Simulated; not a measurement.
## A series of single points on Pt

System: Pt (Cmcm, 2 atoms in the cell).
Method: DFT LDA, scalar-relativistic, plane waves, PAW, no spin polarisation.

The 6 runs differ only in the geometry, by a shift of atoms along one path in a fixed cell. The shift s is measured from run 4: Pt2 moves along the Cartesian direction (0.00, 1.00, 0.00), and Pt1 with it in fixed proportion. The structure derives from a Materials Project entry.

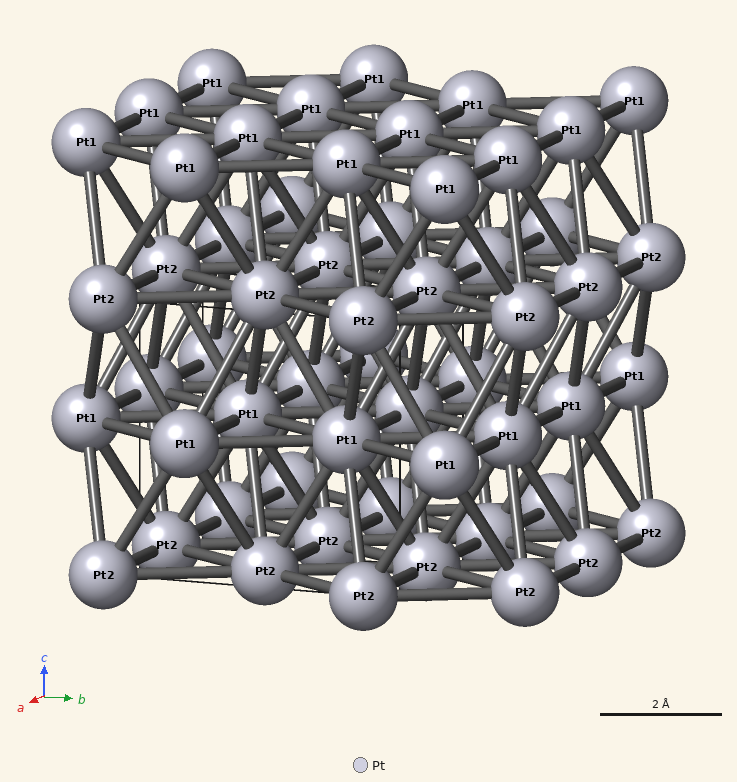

Figure 1. The structure of run 4 (ball-and-stick view of the cell 2 times as large as that of the calculation, set on its symmetry axes, repeated 3 × 2 × 2, seen slightly off an axis; atoms are numbered from 1 in the order of the input).

## Input of run 4
```yaml
crystal:
  lattice:
    - [2.7081940711, 0.0, 0.0]
    - [-1.3540970355, 2.3453648639, 0.0]
    - [0.0, 0.0, 4.6773974959]
  atoms:
    - { symbol: Pt, position: [0.6564976732, 0.3129953464, 0.75] }
    - { symbol: Pt, position: [0.3435023268, 0.6870046536, 0.25] }
basis:
  ecutwfc: 420
kpoints:
  mp_grid: { grid: [18, 18, 10] }
hamiltonian:
  xc: lda
scf:
  occupations: { method: gaussian, width: 0.15 }
output:
  forces: true
  stress: true
  eigenvalues: true
```

Command:
```bash
dft run input.yaml --threads 1 --pin off --max-ram 2048MiB --backend cpu --events-out ev --progress --plain --runs-dir out
```

Run 3 differs from it as follows:
```diff
-    - { symbol: Pt, position: [0.6564976732, 0.3129953464, 0.75] }
-    - { symbol: Pt, position: [0.3435023268, 0.6870046536, 0.25] }
+    - { symbol: Pt, position: [0.6768356601, 0.3536713203, 0.75] }
+    - { symbol: Pt, position: [0.3231643399, 0.6463286797, 0.25] }
```

## Results, with one run withheld

| run | shift s of Pt2 (Å) | free energy per atom, from the lowest run given (meV) | pressure (GPa) | force along the path (eV/Å) |
| --- | --- | --- | --- | --- |
| 1 | −0.1907 | 0.00 | 0.47 | −0.357 |
| 2 | −0.1430 | 7.25 | 0.31 | −0.238 |
| 3 | −0.0954 | ? | ? | ? |
| 4 | 0.0000 | 12.00 | 0.20 | −0.043 |
| 5 | 0.0476 | 14.87 | 0.60 | −0.221 |
| 6 | 0.0953 | 23.34 | 1.42 | −0.500 |

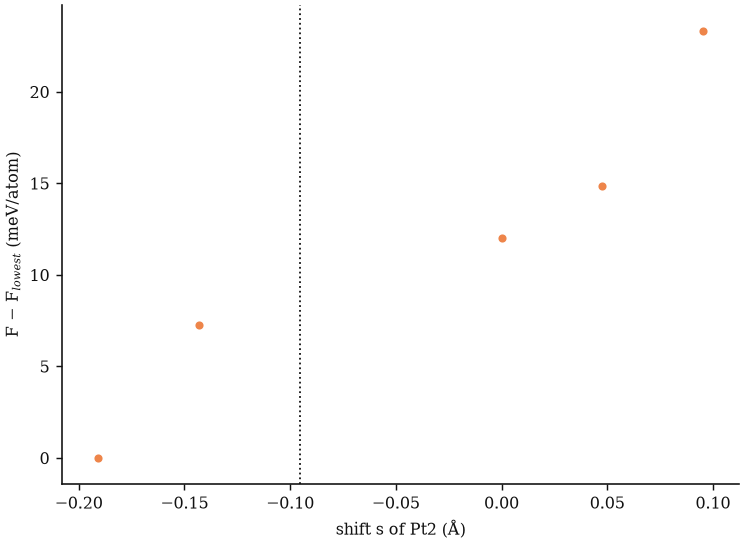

Figure 2. Free energy per atom of the runs given; the dotted line marks run 3.

Fit the runs given and predict run 3.

A cubic polynomial in the coordinate, fitted to the 5 runs given, misses them by at most 0.25 meV per atom. With x = s + 0.0382, it reads F = 11.011 + 10.022 x + 135.17 x² + 3571.9 x³ (meV per atom). At run 3 it gives 10.21 meV per atom, and the run itself gives 11.02. The slope of the fit gives a force −dF/ds of −0.059 eV/Å along the path (summed over the atoms that move), and the printed forces give −0.082 eV/Å. The fit has no minimum inside this range.

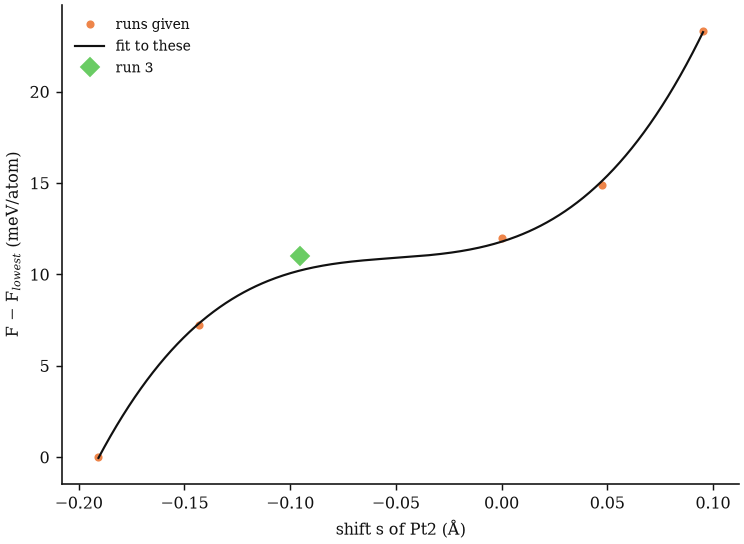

Figure 3. The fit and the withheld run.

## Output, shortened to warnings, some set-up lines, iterations and results (run 3)
```
Basis set: ecut = 420 eV, 597 PW (Γ)
Symmetry: 8 space group operations
k-points: 546 of 3240
Initial density: superposition of atomic densities (neutral atoms: chi_scale 0, normalization atom), corrected by the library's trained network
[...]
SCF iter   1: F=—  HF=-24489.869139 eV  |F-HF|=—  |Δ(HF+E_count)|=         —  Δρ=9.55e-3  dr2=1.15e-2  ethr=1.77e-3  ⟨swp⟩=4.9  Hψ=46545  notcnv=0
SCF iter   2: F=—  HF=-24489.868294 eV  |F-HF|=—  |Δ(HF+E_count)|=   8.46e-4  Δρ=4.79e-3  dr2=2.86e-3  ethr=3.20e-5  ⟨swp⟩=2.1  Hψ=19475  notcnv=0
SCF iter   3: F=—  HF=-24489.867605 eV  |F-HF|=—  |Δ(HF+E_count)|=   6.88e-4  Δρ=5.40e-4  dr2=3.96e-5  ethr=7.95e-6  ⟨swp⟩=2.1  Hψ=16692  notcnv=0
SCF iter   4: F=—  HF=-24489.867604 eV  |F-HF|=—  |Δ(HF+E_count)|=   8.53e-7  Δρ=9.07e-5  dr2=1.94e-6  ethr=1.10e-7  ⟨swp⟩=2.6  Hψ=20775  notcnv=0
SCF iter   5: F=-24489.867604 eV  HF=-24489.867604 eV  |F-HF|=3.34e-8  |Δ(HF+E_count)|=   2.81e-7  Δρ=2.14e-5  dr2=8.21e-8  ethr=5.39e-9  ⟨swp⟩=1.7  Hψ=15818  notcnv=0
SCF iter   6: F=-24489.867604 eV  HF=-24489.867604 eV  |F-HF|=1.23e-9  |Δ(HF+E_count)|=   2.07e-8  Δρ=5.11e-6  dr2=4.38e-9  ethr=2.28e-10  ⟨swp⟩=2.4  Hψ=42406  notcnv=0
SCF 1 converged in 6 iterations: F = -24489.867604 eV  dr2 = 4.38e-9
SCF converged after 6 iterations
Free energy (F): -24489.867604 eV
Harris-Foulkes:  -24489.867604 eV  (|F-HF|=1.23e-9)
Internal energy: -24489.829548 eV  (E = F + TS)
E sigma→0 (E₀):  -24489.848576 eV
Entropy (-TS):   -0.038057 eV (-19.028 meV/atom)
Fermi energy:    23.484143 eV
--- Per-component energies (eV) ---
  E_band       = -256.382246
  E_kinetic    = 1278.584304
  E_local      = -2902.415480  (includes V_loc(G=0)·N_el)
  E_nonlocal   = 413.864522
  E_hartree    = 1075.046581
  E_xc         = -521.671174
  E_vxc        = -606.642842  (∫ρ·V_xc dr)
  E_paw        = -18355.412828  (= ΣΔE_a)
  E_vpaw       = -589.863969  (= ΣTr[D̂ρ^β])
  E_aug_tail   = 0.000347  (compensation charges beyond the density's cutoff)
  E_ewald      = -5478.753559
  E_core_change = 0.927739  (= ΣΔE_core)
  E_smearing   = -0.038057  (= −TS)
  E_closure    = -0.000000  (closes the sum)
  Σ components = -24489.867604   (vs F -24489.867604, Δ=0.00e0)
--- Forces (eV/Å), atoms counted from 1 ---
  atom   1  Pt     0.00000000     0.04086676    -0.00000000
  atom   2  Pt    -0.00000000    -0.04086676     0.00000000
  max |Σ_I F_I| component: 6.94e-18 eV/Å
--- Stress (GPa, compression-positive) ---
        0.327066      -0.000000      -0.000000
       -0.000000       0.120939      -0.000000
       -0.000000      -0.000000       0.077721
  P = ⅓ Tr σ = 0.1752 GPa (1.752 kbar)
```

Notes: Spin–orbit coupling is left out, which matters for Pt.

Run times: 6 timed runs behind this (LDA single point; inputs of 2 atoms) took 10 to 12 s of wall time each (median 11 s), on one thread of AMD EPYC 7R43 (Zen 3). The hosts were shared, so the times are rough. The program was a development build.
